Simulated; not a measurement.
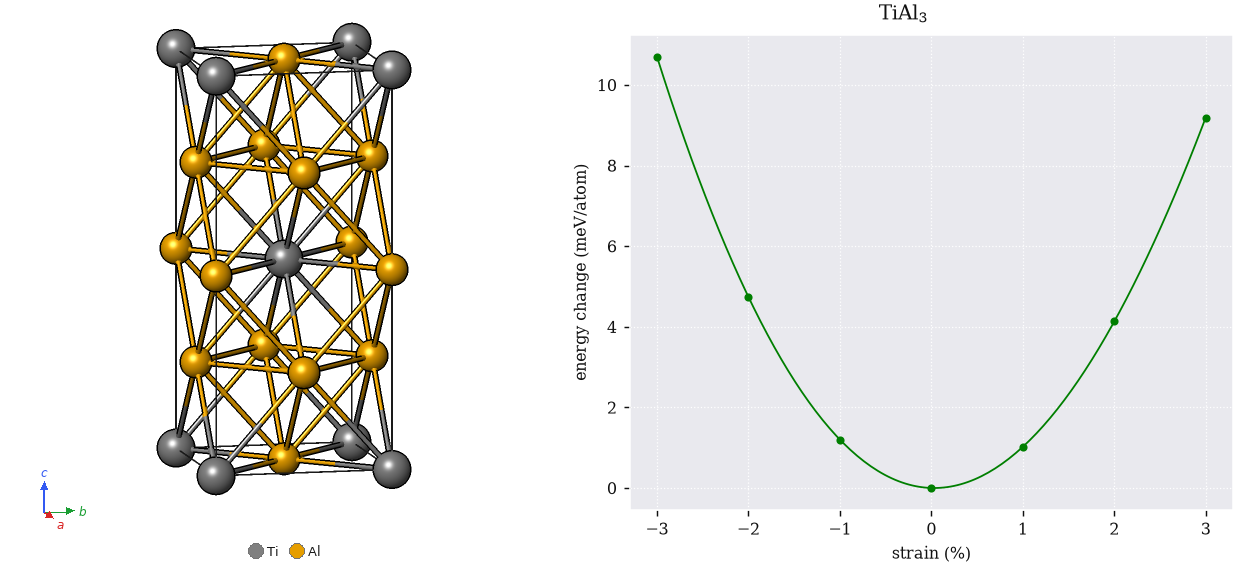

Plotted: energy change against strain for TiAl₃, space group I4/mmm (No. 139). The cell is drawn beside the plot.

The given structure:
```yaml
crystal:
  lattice:
    - [3.84535, 0.00000, 0.00000]
    - [0.00000, 3.84535, 0.00000]
    - [0.00000, 0.00000, 8.62281]
  atoms:
    - { symbol: Ti, position: [0.00000, 0.00000, 0.00000] }
    - { symbol: Ti, position: [0.50000, 0.50000, 0.50000] }
    - { symbol: Al, position: [0.50000, 0.50000, 0.00000] }
    - { symbol: Al, position: [0.00000, 0.50000, 0.25000] }
    - { symbol: Al, position: [0.50000, 0.00000, 0.25000] }
    - { symbol: Al, position: [0.00000, 0.00000, 0.50000] }
    - { symbol: Al, position: [0.50000, 0.00000, 0.75000] }
    - { symbol: Al, position: [0.00000, 0.50000, 0.75000] }
```

Computed with an electronic-structure code: energy, stress and cell of a relaxed crystal along a series of strains, atoms and what the cell freedom names relaxed within the symmetry; stress is positive in compression; plane waves with PAW datasets, Γ-centred k mesh; energies extrapolated to zero smearing. Level: PBE, no spin polarisation.

wave cutoff 420 eV; k mesh 10×10×4; occupations Gaussian; smearing width 0.1 eV; strain kind stretch along c with a and b held; cell freedom cell held, only c stretched.

From this curve and the settings, what does the calculation give for the stress zz, c/a and stress xx at the same points?

The stress zz falls from 7.08 GPa at strain −3 % to −6.02 GPa at 3 %, and changes sign near 0 %. The c/a rises from 2.1751 at strain −3 % to 2.3097 at 3 %. The stress xx falls from 1.55 GPa at strain −3 % to −1.15 GPa at 3 %, and changes sign near 0 %.

```
strain (%)  stress zz (GPa)     c/a  stress xx (GPa)
        -3             7.08  2.1751             1.55
        -2             4.66  2.1976             0.94
        -1             2.31  2.2200             0.41
         0             0.05  2.2424            -0.05
         1            -2.10  2.2648            -0.45
         2            -4.12  2.2872            -0.82
         3            -6.02  2.3097            -1.15
```

Timing: 7 timed runs behind this (PBE single point; inputs of 8 atoms) took 7 to 17 s of wall time each (median 12 s), on one thread of Arm Neoverse V2 or Intel Xeon 6975P-C (Granite Rapids). Launch command: `dft run input.yaml --threads 1 --pin off --max-ram 2560MiB --backend cpu --events-out ev --progress --plain --runs-dir out`. The hosts were shared, so the times are rough. The program was a development build.
